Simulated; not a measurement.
Input

```
crystal:
  lattice:
    - [4.7742025077, 2.756387103, -5.1851997656]
    - [0.0, -5.512774206, -5.1851997656]
    - [-4.7742025077, 2.756387103, -5.1851997656]
  atoms:
    - { symbol: Bi, position: [0.0558306322, 0.3891639655, 0.0558306322] }
    - { symbol: Ga, position: [0.0558306322, 0.0558306322, 0.3891639655] }
    - { symbol: Ga, position: [0.3891639655, 0.3891639655, 0.7224972988] }
    - { symbol: Ga, position: [0.7224972988, 0.3891639655, 0.3891639655] }
    - { symbol: Ga, position: [0.3891639655, 0.0558306322, 0.0558306322] }
    - { symbol: Ga, position: [0.0558306322, 0.7224972988, 0.7224972988] }
    - { symbol: Ga, position: [0.3891639655, 0.7224972988, 0.3891639655] }
    - { symbol: Ga, position: [0.7224972988, 0.0558306322, 0.7224972988] }
    - { symbol: Ga, position: [0.7224972988, 0.7224972988, 0.0558306322] }
    - { symbol: Ga, position: [0.7780528544, 0.1113861877, 0.1113861877] }
    - { symbol: Ga, position: [0.7780528544, 0.7780528544, 0.4447195211] }
    - { symbol: Ga, position: [0.1113861877, 0.1113861877, 0.7780528544] }
    - { symbol: Ga, position: [0.4447195211, 0.1113861877, 0.4447195211] }
    - { symbol: Ga, position: [0.1113861877, 0.7780528544, 0.1113861877] }
    - { symbol: Ga, position: [0.7780528544, 0.4447195211, 0.7780528544] }
    - { symbol: Ga, position: [0.1113861877, 0.4447195211, 0.4447195211] }
    - { symbol: Ga, position: [0.4447195211, 0.7780528544, 0.7780528544] }
    - { symbol: Ga, position: [0.4447195211, 0.4447195211, 0.1113861877] }
    - { symbol: "N", position: [0.9302804789, 0.2636138123, 0.9302804789] }
    - { symbol: "N", position: [0.9302804789, 0.9302804789, 0.2636138123] }
    - { symbol: "N", position: [0.2636138123, 0.2636138123, 0.5969471456] }
    - { symbol: "N", position: [0.5969471456, 0.2636138123, 0.2636138123] }
    - { symbol: "N", position: [0.2636138123, 0.9302804789, 0.9302804789] }
    - { symbol: "N", position: [0.9302804789, 0.5969471456, 0.5969471456] }
    - { symbol: "N", position: [0.2636138123, 0.5969471456, 0.2636138123] }
    - { symbol: "N", position: [0.5969471456, 0.9302804789, 0.5969471456] }
    - { symbol: "N", position: [0.5969471456, 0.5969471456, 0.9302804789] }
    - { symbol: "N", position: [0.9858360345, 0.3191693678, 0.3191693678] }
    - { symbol: "N", position: [0.9858360345, 0.9858360345, 0.6525027012] }
    - { symbol: "N", position: [0.3191693678, 0.3191693678, 0.9858360345] }
    - { symbol: "N", position: [0.6525027012, 0.3191693678, 0.6525027012] }
    - { symbol: "N", position: [0.3191693678, 0.9858360345, 0.3191693678] }
    - { symbol: "N", position: [0.9858360345, 0.6525027012, 0.9858360345] }
    - { symbol: "N", position: [0.3191693678, 0.6525027012, 0.6525027012] }
    - { symbol: "N", position: [0.6525027012, 0.9858360345, 0.9858360345] }
    - { symbol: "N", position: [0.6525027012, 0.6525027012, 0.3191693678] }
  host:
    lattice:
      - [3.1828016718, 0.0, 0.0]
      - [-1.5914008359, 2.756387103, 0.0]
      - [0.0, 0.0, 5.1851997656]
    atoms:
      - { symbol: Ga, position: [0.6666666667, 0.3333333333, 0.4991747701] }
      - { symbol: Ga, position: [0.3333333333, 0.6666666667, 0.9991747701] }
      - { symbol: "N", position: [0.6666666667, 0.3333333333, 0.8758252299] }
      - { symbol: "N", position: [0.3333333333, 0.6666666667, 0.3758252299] }
basis:
  ecutwfc: 420
  xc_grid: 2
kpoints:
  mp_grid: { grid: [2, 2, 2], shift: [0.5, 0.5, 0.5] }
hamiltonian:
  xc: pbesol
scf:
  occupations: { method: gaussian, width: 0.02 }
output:
  forces: true
  stress: false
  eigenvalues: true
  charged_corrections: { defect_position: [0.05583063, 0.38916397, 0.05583063] }
  write_density: true
  write_potential: true
  elf: true
  volumetric_format: npy
relax:
  adjacent_minimum: "off"
  f_tol: 0.03
  max_steps: 40
```

Command:

```sh
dft run input.yaml --threads 8 --pin off --max-ram 16384MiB --backend cpu --events-out ev --progress --plain --runs-dir out
```

The fields are those of the run's last geometry, not of the input's.

These are results of DFT PBEsol, scalar-relativistic, plane waves, PAW, not measurements.

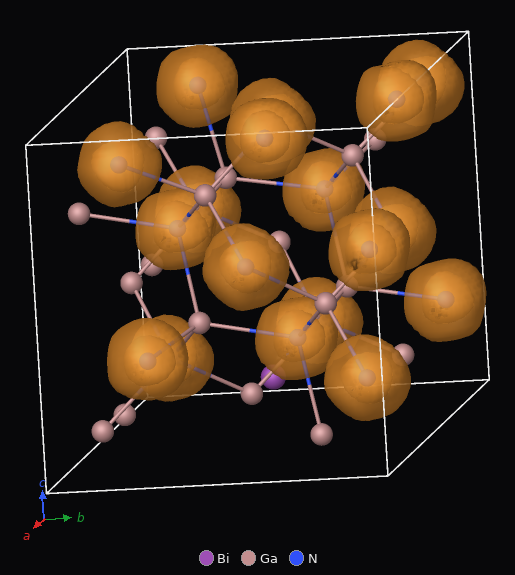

Ga17BiN18 (cell with a defect). Isosurface of the electron localisation function at 0.75 (orange), seen slightly off an axis. Core shells and regions of very low density are left out. Sticks mark near contacts.

Core electrons are frozen (PAW), and the valence fields are smoothed inside the atomic spheres.

### What do the ELF domains correspond to?

The ELF exceeds this value in 18 regions wrapped around N (the valence shell of each), counted in one cell of 36 atoms. Any copies at cell faces, edges or corners count once.

Values along the shortest contacts:
Ga–N (1.89 Å): the ELF peaks at about 0.85 in the valence shell of N, 0.6 Å from its nucleus, and is about 0.50 at the midpoint. Bi–N (2.24 Å): the ELF peaks at about 0.80 in the valence shell of N, 0.6 Å from its nucleus, and is about 0.30 at the midpoint.

### Does the calculation make it a metal, or give it a gap?

It is gapped, with a Kohn–Sham gap of 1.7 eV on the k-point mesh (the band edges may lie off the mesh, which would make the gap smaller).

Timing: the PBEsol relaxation behind this (36 atoms in its input) needed 32 s of wall time on 8 threads of Arm Neoverse V2, with a peak memory of 1.2 GiB. The machine was shared with other jobs. The program was a development build.
